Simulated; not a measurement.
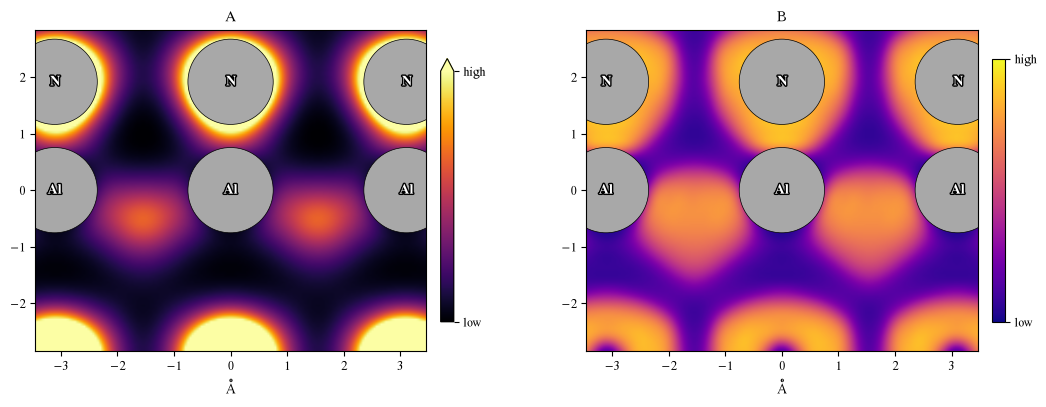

AlN: 2 fields on the (100) plane of the conventional cell, with unlabelled colour scales. Grey discs cover the atomic cores.

Space group P6₃mc.

Theory: DFT, PBEsol, PAW with the program's default frozen-core files, scalar-relativistic.

> Match the panels to the quantities (electron localisation function and valence pseudo-density).

Panel A: valence pseudo-density. Panel B: electron localisation function.

Cost: the run behind this (4 atoms in its input) needed 51 s of wall time on one thread of Arm Neoverse V1, with a peak memory of 0.34 GiB. The host was shared, so the time is rough. The program was a development build.
